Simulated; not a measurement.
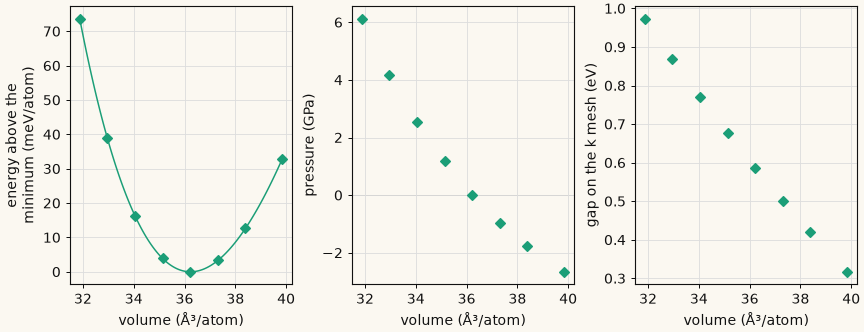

The figure shows the energy above the minimum, pressure and gap on the k mesh against volume for CdTe, space group F-43m (No. 216).

Cell as given: a = 4.679 Å, b = 4.679 Å, c = 4.679 Å, α = 60.00°, β = 60.00°, γ = 60.00°; 2 atoms.

Method: third-order Birch-Murnaghan fit to density functional energies at scaled volumes of the given relaxed cell, shape and atoms relaxed at each volume (as far as symmetry leaves them free); energies count from the fitted minimum; plane waves with PAW datasets, Γ-centred k mesh. Level: PBE, no spin polarisation.

- wave cutoff: 420 eV
- k mesh: 10×10×10
- occupations: Gaussian
- smearing width: 0.02 eV

Tabulate the plotted points.

```
volume (Å³/atom)  energy above the minimum (meV/atom)  pressure (GPa)  gap on the k mesh (eV)
          31.875                                 73.6            6.12                   0.973
          32.962                                 38.9            4.17                   0.870
          34.048                                 16.3            2.54                   0.771
          35.135                                  3.9            1.17                   0.677
          36.222                                  0.0            0.01                   0.587
          37.308                                  3.3           -0.96                   0.501
          38.395                                 12.6           -1.77                   0.420
          39.844                                 32.8           -2.66                   0.317
```

Keep in mind: a crossing between the sampled k points may be missed.

Wall-clock times with 2 atoms in the input, where recorded: PBE single point (7 runs), 7.5 to 12 s each on one thread of Intel Xeon Platinum 8175M (Skylake/Cascade Lake); PBE cell relaxation, 30 s on one thread of Arm Neoverse N1. Launch command of the longest: `dft run input.yaml --threads 1 --pin off --max-ram 1228MiB --backend cpu --events-out ev --progress --plain --runs-dir out`. The times give a sense of scale, and aren't a controlled comparison. The hosts were shared, so the times are rough. The program was a development build.
